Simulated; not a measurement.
Consider Mo₁₃Se₂₈ (cell with a defect).

The calculation's input:

```
crystal:
  lattice:
    - [6.5534028956, -5.6754133888, 0.0]
    - [1.6383507239, 8.5131200832, 0.0]
    - [0.0, 0.0, 12.7315167031]
  atoms:
    - { symbol: Mo, position: [0.668014327, 0.3328637553, 0.2499451354] }
    - { symbol: Mo, position: [0.3789989505, 0.4736966677, 0.2506499858] }
    - { symbol: Mo, position: [0.0925943193, 0.6200729087, 0.2504664475] }
    - { symbol: Mo, position: [0.8084577136, 0.7625727686, 0.249758364] }
    - { symbol: Mo, position: [0.521481068, 0.9001547093, 0.2498231396] }
    - { symbol: Mo, position: [0.241379224, 0.0491158042, 0.2500701134] }
    - { symbol: Mo, position: [0.1915286105, 0.2391303772, 0.750029199] }
    - { symbol: Mo, position: [0.9059089688, 0.382281558, 0.7500896914] }
    - { symbol: Mo, position: [0.6201110492, 0.5250145364, 0.7501017804] }
    - { symbol: Mo, position: [0.3342219754, 0.6677648079, 0.7500666091] }
    - { symbol: Mo, position: [0.048729966, 0.8109600383, 0.7500965546] }
    - { symbol: Mo, position: [0.762737232, 0.9535095787, 0.750192355] }
    - { symbol: Mo, position: [0.4773556268, 0.0964143, 0.7501898426] }
    - { symbol: Se, position: [0.9533368845, 0.1915764022, 0.6187643497] }
    - { symbol: Se, position: [0.6680331531, 0.3346441667, 0.6184991868] }
    - { symbol: Se, position: [0.3818441264, 0.47705502, 0.6184399003] }
    - { symbol: Se, position: [0.0958751682, 0.6202797841, 0.6183873857] }
    - { symbol: Se, position: [0.8103491594, 0.7633441021, 0.6184889789] }
    - { symbol: Se, position: [0.524933274, 0.9056795137, 0.6184132863] }
    - { symbol: Se, position: [0.2395903942, 0.0492092116, 0.618372603] }
    - { symbol: Se, position: [0.1837816485, 0.2346304057, 0.1219349796] }
    - { symbol: Se, position: [0.9068726724, 0.376558788, 0.1220759027] }
    - { symbol: Se, position: [0.6178284089, 0.522508832, 0.1186099985] }
    - { symbol: Se, position: [0.3291830254, 0.6614797359, 0.1184551293] }
    - { symbol: Se, position: [0.0467213031, 0.8116410179, 0.1182811797] }
    - { symbol: Se, position: [0.7624136149, 0.9547445147, 0.1200470853] }
    - { symbol: Se, position: [0.479078982, 0.0949591067, 0.1181242127] }
    - { symbol: Se, position: [0.9534345864, 0.1916977572, 0.8814359403] }
    - { symbol: Se, position: [0.6681660744, 0.3347998109, 0.8817948335] }
    - { symbol: Se, position: [0.3817275034, 0.4769664704, 0.8816659175] }
    - { symbol: Se, position: [0.0959151136, 0.6202425064, 0.8817728585] }
    - { symbol: Se, position: [0.8104088568, 0.7632519511, 0.8817545912] }
    - { symbol: Se, position: [0.5247769679, 0.9055096737, 0.8818722839] }
    - { symbol: Se, position: [0.2394892027, 0.0492924492, 0.8818617964] }
    - { symbol: Se, position: [0.1856132896, 0.2352561224, 0.3794283924] }
    - { symbol: Se, position: [0.9067337504, 0.3782290049, 0.3794673929] }
    - { symbol: Se, position: [0.6192222594, 0.5234489611, 0.381638481] }
    - { symbol: Se, position: [0.3300067538, 0.6629185481, 0.3821355343] }
    - { symbol: Se, position: [0.0463090143, 0.8122924763, 0.3819054874] }
    - { symbol: Se, position: [0.7652061011, 0.9583994754, 0.3777422455] }
    - { symbol: Se, position: [0.4794154608, 0.0951527402, 0.3817741817] }
  host:
    lattice:
      - [3.2767014478, 0.0, 0.0]
      - [-1.6383507239, 2.8377066944, 0.0]
      - [0.0, 0.0, 12.7315167031]
    atoms:
      - { symbol: Mo, position: [0.3333333333, 0.6666666667, 0.25] }
      - { symbol: Mo, position: [0.6666666667, 0.3333333333, 0.75] }
      - { symbol: Se, position: [0.3333333333, 0.6666666667, 0.618494776] }
      - { symbol: Se, position: [0.6666666667, 0.3333333333, 0.118494776] }
      - { symbol: Se, position: [0.3333333333, 0.6666666667, 0.881505224] }
      - { symbol: Se, position: [0.6666666667, 0.3333333333, 0.381505224] }
basis:
  ecutwfc: 420
  xc_grid: 2
kpoints:
  mp_grid: { grid: [2, 2, 2], shift: [0.0, 0.0, 0.0] }
hamiltonian:
  xc: pbe
  dispersion: d3bj
scf:
  occupations: { method: gaussian, width: 0.01 }
output:
  forces: true
  stress: false
  eigenvalues: true
  charged_corrections:
    defect_position: [0.95238095, 0.19047619, 0.25]
    epsilon: [[17.6174, 0.0, 0.0], [0.0, 17.6174, 0.0], [0.0, 0.0, 9.031]]
  write_density: true
  write_potential: true
  elf: true
  volumetric_format: npy
relax:
  adjacent_minimum: "off"
  f_tol: 0.025
  max_steps: 60
```

Run with:

```sh
dft run input.yaml --threads 8 --pin off --max-ram 22528MiB --backend cpu --events-out ev --progress --plain --runs-dir out
```

The fields are those of the run's last geometry, not of the input's.

Computed without spin polarisation.

Method: DFT PBE+D3(BJ), scalar-relativistic, plane waves, PAW.

Q: Predict the valence pseudo-density and electron localisation function between the atoms.

A: Mo–Se (2.52 Å): the density is about 0.53 e/Å³ at the midpoint; the ELF is about 0.50 at the midpoint.

Q: Does the calculation make it a metal, or give it a gap?

A: It has no gap at the Fermi level at this level of theory.

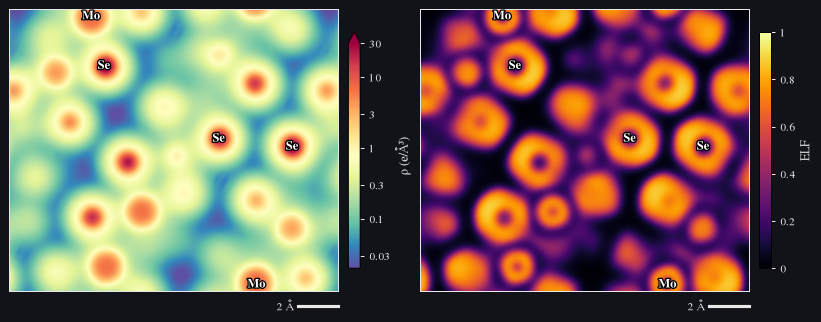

Computed valence pseudo-density and electron localisation function on the (111) plane of the calculation cell, in this order. Atoms just off the plane (Mo, 0.3 Å away and Se, 0.3 Å away) can leave unmarked features too.

Time and hardware: a run of the PBE+D3(BJ) relaxation behind this (41 atoms in its input) needed 29 min on 8 threads of Arm Neoverse V2, with a peak memory of 9.4 GiB. The machine was shared, and the program was a development build.
